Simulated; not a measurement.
## GeSe: geometry relaxation (part 1 of 3)

System: GeSe (slab, 8 atoms in the cell).
Method: DFT PBE+D3(BJ), scalar-relativistic, plane waves, PAW, PAW set soft_1, no spin polarisation.

The structure derives from an entry of the Crystallography Open Database. The input holds or restrains some coordinates. Forces given for the steps count only the free coordinates.

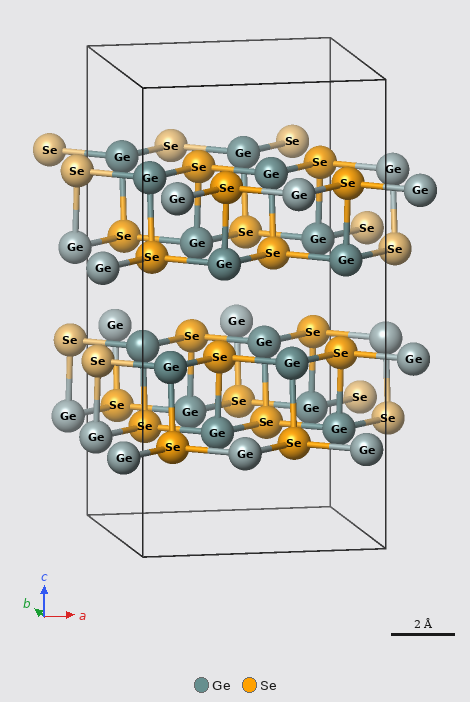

Figure 1. The starting structure (ball-and-stick view of the 2 × 2 repeat of the cell, with the vacuum cut short, seen slightly off an axis; neighbours outside the cell are drawn fainter). An atom can appear more than once, as a periodic image.

**Input file**
```yaml
crystal:
  lattice:
    - [3.9628572388, 0.0, 0.0]
    - [0.0, 4.2334888418, 0.0]
    - [0.0, 0.0, 22.7020383865]
  atoms:
    - { symbol: Ge, position: [0.75, 0.5989649116, 0.1986952089] }
    - { symbol: Se, position: [0.25, 0.017485733, 0.1982200859] }
    - { symbol: Se, position: [0.75, 0.517485733, 0.3092328563] }
    - { symbol: Ge, position: [0.25, 0.0989649116, 0.3095473537] }
    - { symbol: Ge, position: [1.75, 1.3489649116, 0.4463758853] }
    - { symbol: Se, position: [1.25, 0.767485733, 0.446699941] }
    - { symbol: Se, position: [1.75, 1.267485733, 0.5577015701] }
    - { symbol: Ge, position: [1.25, 0.8489649116, 0.5572362539] }
basis:
  ecutwfc: 420
kpoints:
  mp_grid: { grid: [7, 6, 1] }
hamiltonian:
  xc: pbe
  pseudopotentials: { kind: paw, paw: { folder: soft_1 } }
  dispersion: d3bj
scf:
  occupations: { method: gaussian, width: 0.05 }
output:
  forces: true
  eigenvalues: true
relax:
  adjacent_minimum: "off"
  f_tol: 0.003
  max_steps: 20
  constraints: [{ site: 1 }, { sites: [0, 2, 3, 4, 5, 6, 7], fix: xy }]
efield:
  axis: 3
  dipole_correction: true
  ramp_width: 0.04
```

Run on 2 threads of Intel Xeon (Granite Rapids), 32 GiB of memory available, shared host.

Run as:
```bash
dft run input.yaml --threads 2 --pin off --max-ram 6144MiB --backend cpu --events-out ev --progress --plain --runs-dir out
```

**Output**
```
Engine: dft, x86_64-unknown-linux-gnu
Pseudopotentials: kind: paw
Pseudopotential: Ge, paw, valence charge 14, recommended cutoff 420 eV (normal), [file]
Pseudopotential: Se, paw, valence charge 16, recommended cutoff 420 eV (normal), [file]
Functional definition: PBE
  parameter kappa = 0.804
  parameter beta = 0.06672455060314922
  exchange = pbe_x(kappa = kappa, mu = beta*pi^2/3)
  correlation = pbe_c(beta = beta)
Crystal: 8 atoms, lattice volume = 380.866 Å³
Basis set: ecut = 420 eV, 7421 PW (Γ), exchange–correlation on 54×60×320 points (8 copies of the dense FFT grid, shifted against one another)
Bands: 72, of which v1, the nominal top of the filled ones, is band 60 counted from 1 (59 counted from 0)
Symmetry: 2 space group operations
Space group: Pm (ITA 6), of the structure as read, at distance tolerance 7.2e-5 Å
k-points: 16 of 42 (time reversal used)
Non-local potential: Ge, projectors of the file, l = 0: 2, l = 1: 2, l = 2: 3, l = 3: 1
Non-local potential: Se, projectors of the file, l = 0: 2, l = 1: 2, l = 2: 3, l = 3: 1
PAW form: soft (Blöchl's): semilocal exchange-correlation on the pseudo side does not see the compensation charge
PAW one-centre angular grid: Ge, 590 points (default); XC on 64 Gauss nodes
PAW one-centre angular grid: Se, 590 points (default); XC on 64 Gauss nodes
Initial density: superposition of atomic densities (neutral atoms: chi_scale 0, normalization atom)
Initial wavefunctions: pseudopotential atomic-orbital guess
Functional: x = pbe(κ = 0.804, μ = 0.2195149727645171), c = pbe(β = 0.06672455060314922)
iter 1 solved again at ethr=1.52e-3 eV; its pass at ethr=3.10e-3 eV (dr2=1.82e0 eV) is discarded
SCF iter   1: F=—  HF=-39060.695405 eV  |F-HF|=—  |Δ(HF+E_count)|=         —  Δρ=1.77e-2  dr2=1.82e0  ethr=1.52e-3  p=0.000 e·Å  D=7.08e-7 V/Å  ΔV_dip=-0.00 eV  dr2_dipole=3.40e-3  V_vac-E_F(+/−)=5.20/5.20 eV  ⟨swp⟩=1.3  Hψ=5751  notcnv=0
efield: sawtooth ramp at fractional position 0.8580 (placed from the atoms, in the widest stretch of the axis that holds none; the zero of the levels goes with the place), width 0.0400; the density the first Hamiltonian is built on has a dipole p = 0.000 e·Å; the dipole correction subtracts the counter field D = 7.08e-7 V/Å, which shifts the + side's vacuum level by -0.00 eV against the − side's; the planar-averaged density in the ramp window peaks in size at 7.3e-6 e/Å³
preconditioner: auto → Resta (q_TF=auto, 2.251 Å⁻¹)  ε∞=2.7  [insulator: Δε(μ)=1.265 eV  Ē_g=9.206 eV  σ=0.050 eV  W_gap=1.00  n_scr=84 (ndim 8)  ℏωp=12.0 eV  f_vac=0.484  D(μ)=0.00/eV (n_scr^D=0)  ε∞_Penn≈2.7  vacuum switching on, ρ_ref=6.1e-3 e/Å³]
SCF iter   2: F=—  HF=-39060.286802 eV  |F-HF|=—  |Δ(HF+E_count)|=   4.09e-1  Δρ=8.33e-3  dr2=2.36e-1  ethr=1.52e-3  p=-0.022 e·Å  D=-1.06e-2 V/Å  ΔV_dip=0.24 eV  dr2_dipole=4.91e-3  V_vac-E_F(+/−)=4.82/4.58 eV  ⟨swp⟩=3.3  Hψ=1814  notcnv=0  defer=8
SCF iter   3: F=—  HF=-39060.278130 eV  |F-HF|=—  |Δ(HF+E_count)|=   8.67e-3  Δρ=3.44e-3  dr2=1.03e-1  ethr=1.97e-4  p=0.020 e·Å  D=9.40e-3 V/Å  ΔV_dip=-0.21 eV  dr2_dipole=3.81e-2  V_vac-E_F(+/−)=4.36/4.57 eV  ⟨swp⟩=2.2  Hψ=2224  notcnv=0  defer=99
SCF iter   4: F=—  HF=-39060.284997 eV  |F-HF|=—  |Δ(HF+E_count)|=   6.87e-3  Δρ=2.04e-3  dr2=1.10e-1  ethr=8.59e-5  p=-0.054 e·Å  D=-2.55e-2 V/Å  ΔV_dip=0.58 eV  dr2_dipole=7.03e-2  V_vac-E_F(+/−)=4.54/3.96 eV  ⟨swp⟩=3.2  Hψ=1448  notcnv=0  defer=99
SCF iter   5: F=—  HF=-39060.274266 eV  |F-HF|=—  |Δ(HF+E_count)|=   1.07e-2  Δρ=9.76e-4  dr2=1.52e-2  ethr=8.59e-5  p=-0.022 e·Å  D=-1.04e-2 V/Å  ΔV_dip=0.24 eV  dr2_dipole=4.47e-3  V_vac-E_F(+/−)=4.32/4.08 eV  ⟨swp⟩=1.8  Hψ=1324  notcnv=0  defer=90
SCF iter   6: F=—  HF=-39060.273608 eV  |F-HF|=—  |Δ(HF+E_count)|=   6.58e-4  Δρ=3.68e-4  dr2=2.81e-3  ethr=1.27e-5  p=-0.016 e·Å  D=-7.63e-3 V/Å  ΔV_dip=0.17 eV  dr2_dipole=8.81e-4  V_vac-E_F(+/−)=4.28/4.11 eV  ⟨swp⟩=1.8  Hψ=1268  notcnv=0  defer=90
SCF iter   7: F=—  HF=-39060.273452 eV  |F-HF|=—  |Δ(HF+E_count)|=   1.56e-4  Δρ=1.73e-4  dr2=1.45e-4  ethr=2.34e-6  p=-0.012 e·Å  D=-5.59e-3 V/Å  ΔV_dip=0.13 eV  dr2_dipole=7.40e-6  V_vac-E_F(+/−)=4.22/4.10 eV  ⟨swp⟩=2.0  Hψ=1190  notcnv=0  defer=90
SCF iter   8: F=—  HF=-39060.273547 eV  |F-HF|=—  |Δ(HF+E_count)|=   9.49e-5  Δρ=4.30e-5  dr2=9.30e-6  ethr=1.21e-7  p=-0.012 e·Å  D=-5.48e-3 V/Å  ΔV_dip=0.12 eV  dr2_dipole=7.15e-7  V_vac-E_F(+/−)=4.21/4.08 eV  ⟨swp⟩=2.0  Hψ=2069  notcnv=0  defer=90
SCF iter   9: F=—  HF=-39060.273546 eV  |F-HF|=—  |Δ(HF+E_count)|=   9.31e-7  Δρ=1.68e-5  dr2=8.97e-7  ethr=7.75e-9  p=-0.011 e·Å  D=-5.43e-3 V/Å  ΔV_dip=0.12 eV  dr2_dipole=2.79e-8  V_vac-E_F(+/−)=4.20/4.08 eV  ⟨swp⟩=2.0  Hψ=2022  notcnv=0  defer=90
SCF iter  10: F=-39060.273546 eV  HF=-39060.273546 eV  |F-HF|=6.71e-8  |Δ(HF+E_count)|=   6.22e-7  Δρ=5.21e-6  dr2=7.51e-8  ethr=1.87e-10  p=-0.011 e·Å  D=-5.42e-3 V/Å  ΔV_dip=0.12 eV  dr2_dipole=1.93e-10  V_vac-E_F(+/−)=4.20/4.08 eV  ⟨swp⟩=11.5  Hψ=5575  notcnv=0
WARN: dispersion: an atom stands within reach of a switch of its C6 between two reference coordination numbers of its element: through that C6 alone, e_disp changes by 0.025 eV or more while the distances to its neighbours run over a stretch of 0.05 Å that contains this geometry (sites counted from 0 in the run's list of atoms or, in a supercell that it derives, in that cell's: here a list of 8) — site 3 (Ge): coordination number 3.308 (about 3.06 to 3.56 with every neighbour 0.05 Å farther or nearer), switch near 3.408 between the references 2.919 (weight 0.69) and 3.897 (weight 0.31), e_disp changing by some 0.03 eV; site 4 (Ge): coordination number 3.415 (about 3.15 to 3.68 with every neighbour 0.05 Å farther or nearer), switch near 3.408 between the references 3.897 (weight 0.51) and 2.919 (weight 0.49), e_disp changing by some 0.04 eV; some 0.07 eV in sum. This is how the published method behaves, and the energy and the forces stay consistent. Where you compare this geometry's total energy with another's, compare their components.e_disp too, and, where the geometries are yours to choose, keep both on one side of the switch, which a site's coordination number tells: a relaxation that ends in reach of it can search the other side under relax.adjacent_minimum: search, except where no move that the cell, the constraints and the symmetry allow carries the atom there
SCF 1 converged in 10 iterations: F = -39060.273546 eV  dr2 = 7.51e-8
  greatest PAW one-centre occupation: 1.000 electrons in one spin orbital (limit 2), on the Se atom at site 2 (counted from 0), in its partial waves of l = 2
relax step   1: F+E_penalty+E_count = -39060.27354636 eV  Δ(F+E_penalty+E_count) = +0.000e0 eV  max|allowed force component| = 1.630e-1 eV/Å  Δτ_max = 0.0000 Å  (10 SCF iters, dr2 threshold 2.25e-7 eV, accepted)
Initial density: handed on by an earlier stage of this run
Initial wavefunctions: those handed on with the density
iter 1 solved again at ethr=3.98e-5 eV; its pass at ethr=3.10e-3 eV (dr2=4.77e-2 eV) is discarded
SCF iter   1: F=—  HF=-39060.289247 eV  |F-HF|=—  |Δ(HF+E_count)|=         —  Δρ=4.48e-3  dr2=4.68e-2  ethr=3.98e-5  p=-0.011 e·Å  D=-5.41e-3 V/Å  ΔV_dip=0.12 eV  dr2_dipole=6.96e-7  V_vac-E_F(+/−)=4.17/4.05 eV  ⟨swp⟩=1.1  Hψ=3758  notcnv=0  defer=76
efield: sawtooth ramp at fractional position 0.8580 (handed on by an earlier solve), width 0.0400; the density the first Hamiltonian is built on has a dipole p = -0.011 e·Å; the dipole correction subtracts the counter field D = -5.41e-3 V/Å, which shifts the + side's vacuum level by +0.12 eV against the − side's; the planar-averaged density in the ramp window peaks in size at 1.1e-5 e/Å³
preconditioner: auto → Resta (q_TF=auto, 2.251 Å⁻¹)  ε∞=2.8  [insulator: Δε(μ)=1.106 eV  Ē_g=8.979 eV  σ=0.050 eV  W_gap=1.00  n_scr=84 (ndim 8)  ℏωp=12.0 eV  f_vac=0.485  D(μ)=0.00/eV (n_scr^D=0)  ε∞_Penn≈2.8  vacuum switching on, ρ_ref=5.8e-3 e/Å³]
SCF iter   2: F=—  HF=-39060.286042 eV  |F-HF|=—  |Δ(HF+E_count)|=   3.21e-3  Δρ=2.39e-3  dr2=1.21e-2  ethr=3.90e-5  p=-0.011 e·Å  D=-5.45e-3 V/Å  ΔV_dip=0.12 eV  dr2_dipole=1.60e-6  V_vac-E_F(+/−)=4.20/4.07 eV  ⟨swp⟩=2.0  Hψ=1283  notcnv=0  defer=76
SCF iter   3: F=—  HF=-39060.287848 eV  |F-HF|=—  |Δ(HF+E_count)|=   1.81e-3  Δρ=7.23e-4  dr2=1.61e-2  ethr=1.01e-5  p=-0.009 e·Å  D=-4.46e-3 V/Å  ΔV_dip=0.10 eV  dr2_dipole=1.95e-5  V_vac-E_F(+/−)=4.11/4.01 eV  ⟨swp⟩=2.0  Hψ=1415  notcnv=0  defer=76
SCF iter   4: F=—  HF=-39060.286315 eV  |F-HF|=—  |Δ(HF+E_count)|=   1.53e-3  Δρ=2.05e-4  dr2=3.62e-4  ethr=1.01e-5  p=-0.010 e·Å  D=-4.89e-3 V/Å  ΔV_dip=0.11 eV  dr2_dipole=1.03e-5  V_vac-E_F(+/−)=4.17/4.06 eV  ⟨swp⟩=2.0  Hψ=1205  notcnv=0  defer=76
SCF iter   5: F=—  HF=-39060.286341 eV  |F-HF|=—  |Δ(HF+E_count)|=   2.59e-5  Δρ=9.08e-5  dr2=4.15e-5  ethr=3.02e-7  p=-0.009 e·Å  D=-4.19e-3 V/Å  ΔV_dip=0.10 eV  dr2_dipole=1.04e-5  V_vac-E_F(+/−)=4.15/4.06 eV  ⟨swp⟩=1.9  Hψ=1280  notcnv=0  defer=89
SCF iter   6: F=—  HF=-39060.286354 eV  |F-HF|=—  |Δ(HF+E_count)|=   1.34e-5  Δρ=4.63e-5  dr2=7.56e-5  ethr=3.46e-8  p=-0.010 e·Å  D=-4.93e-3 V/Å  ΔV_dip=0.11 eV  dr2_dipole=5.94e-5  V_vac-E_F(+/−)=4.15/4.04 eV  ⟨swp⟩=2.0  Hψ=1362  notcnv=0  defer=90  recentre
iter 7 did not close the SCF: its close was put off until two iterations running show no level that it waits for move by more than its bar (scf_convergence_deferred on its scf_iter line)
SCF iter   7: F=-39060.286343 eV  HF=-39060.286343 eV  |F-HF|=4.07e-7  |Δ(HF+E_count)|=   1.06e-5  Δρ=1.43e-5  dr2=1.59e-6  ethr=1.38e-9  p=-0.009 e·Å  D=-4.24e-3 V/Å  ΔV_dip=0.10 eV  dr2_dipole=2.66e-7  V_vac-E_F(+/−)=4.15/4.05 eV  ⟨swp⟩=9.4  Hψ=5327  notcnv=0
SCF iter   8: F=-39060.286344 eV  HF=-39060.286344 eV  |F-HF|=1.46e-7  |Δ(HF+E_count)|=   4.70e-7  Δρ=6.22e-6  dr2=1.46e-7  ethr=1.32e-9  p=-0.009 e·Å  D=-4.25e-3 V/Å  ΔV_dip=0.10 eV  dr2_dipole=1.40e-9  V_vac-E_F(+/−)=4.15/4.05 eV  ⟨swp⟩=4.6  Hψ=4026  notcnv=0
WARN: dispersion: an atom stands within reach of a switch of its C6 between two reference coordination numbers of its element: through that C6 alone, e_disp changes by 0.025 eV or more while the distances to its neighbours run over a stretch of 0.05 Å that contains this geometry (sites counted from 0 in the run's list of atoms or, in a supercell that it derives, in that cell's: here a list of 8) — site 3 (Ge): coordination number 3.264 (about 3.02 to 3.50 with every neighbour 0.05 Å farther or nearer), switch near 3.408 between the references 2.919 (weight 0.75) and 3.897 (weight 0.24), e_disp changing by some 0.03 eV; site 4 (Ge): coordination number 3.292 (about 3.04 to 3.54 with every neighbour 0.05 Å farther or nearer), switch near 3.408 between the references 2.919 (weight 0.71) and 3.897 (weight 0.29), e_disp changing by some 0.03 eV; some 0.07 eV in sum. This is how the published method behaves, and the energy and the forces stay consistent. Where you compare this geometry's total energy with another's, compare their components.e_disp too, and, where the geometries are yours to choose, keep both on one side of the switch, which a site's coordination number tells: a relaxation that ends in reach of it can search the other side under relax.adjacent_minimum: search, except where no move that the cell, the constraints and the symmetry allow carries the atom there
SCF 2 converged in 8 iterations: F = -39060.286344 eV  dr2 = 1.46e-7
[... from here on the iterations of each SCF are left out, up to the last one ...]
```

Cost: the PBE+D3(BJ) relaxation behind this (8 atoms in its input) needed 70 s (wall time) on 2 threads of Intel Xeon 6975P-C (Granite Rapids). The machine was shared with other jobs. The program was a development build.
